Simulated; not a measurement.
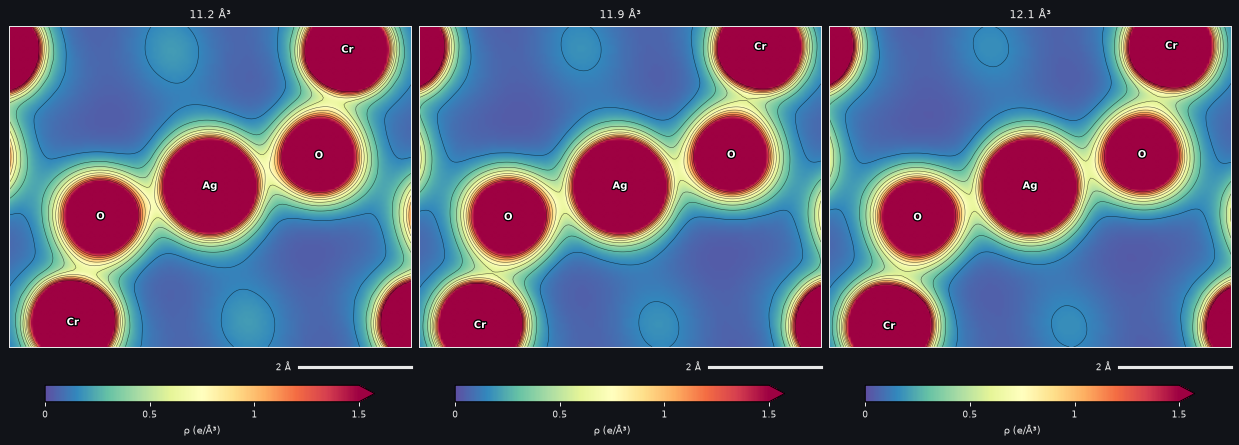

CrAgO2. The valence electron density of cells scaled evenly to different volumes (given per atom above each panel), on the (101̄) plane of each (indices in the axes of the cell below), at one length scale and on one colour scale.

Spin-polarised.

All numbers below come from Kohn-Sham DFT of a periodic cell, LDA, built-in PAW.

In a PAW calculation such maps are meaningful between the atoms, not at the nuclei.

The largest cell:

```
Ag Cr O
1.0
     3.02428    0.00000    0.00000
    -1.51214    0.87303    6.25119
     1.51214   -2.61910    0.00000
Ag Cr O
1 1 2
Direct
  0.00000 0.00000 0.00000
  0.50000 0.50000 0.50000
  0.88810 0.66430 0.88810
  0.11190 0.33570 0.11190
```

| volume (Å³/atom) | Cr–O contact in the plane (Å) | ρ at its midpoint (e/Å³) | pressure (GPa) | gap on the mesh (eV) | largest moment (μB) | 
| --- | --- | --- | --- | --- | --- |
| 11.19 | 1.959 | 0.659 | 1.4 | 0.33 | 2.33 | 
| 11.43 | 1.972 | ? | ? | ? | ? | 
| 11.90 | 1.999 | 0.602 | −9.7 | 0.34 | 2.39 | 
| 12.14 | 2.013 | 0.589 | −12.6 | 0.34 | 2.40 | 
| 12.38 | 2.026 | 0.572 | −15.2 | 0.34 | 2.42 | 

**What values belong in the row with question marks?**

Over the known rows ln ρ falls by 2.10 per Å of Cr–O distance (a least-squares line), which gives 0.640 e/Å³ at 1.972 Å; the calculation gives 0.639 e/Å³. For the pressure, a straight line in volume between the neighbouring rows gives −2.4 GPa; the calculation gives −2.7, lower because pressure rises ever faster on compression. For the gap on the mesh, a straight line in volume between the neighbouring rows gives 0.33 eV; the calculation gives 0.34. For the largest moment, a straight line in volume between the neighbouring rows gives 2.35 μB; the calculation gives 2.35.

Wall time of the runs with 4 atoms in the input: LDA single point (4 runs), 9 to 11 s each; LDA band structure, 15 s. They ran on 2 threads of AMD EPYC 7R43 (Zen 3). Launch command: `dft run input.yaml --threads 2 --pin off --max-ram 5632MiB --backend cpu --events-out ev --progress --plain --runs-dir out`. The times give a sense of scale, and aren't a controlled comparison. The hosts were shared, and the program was a development build.
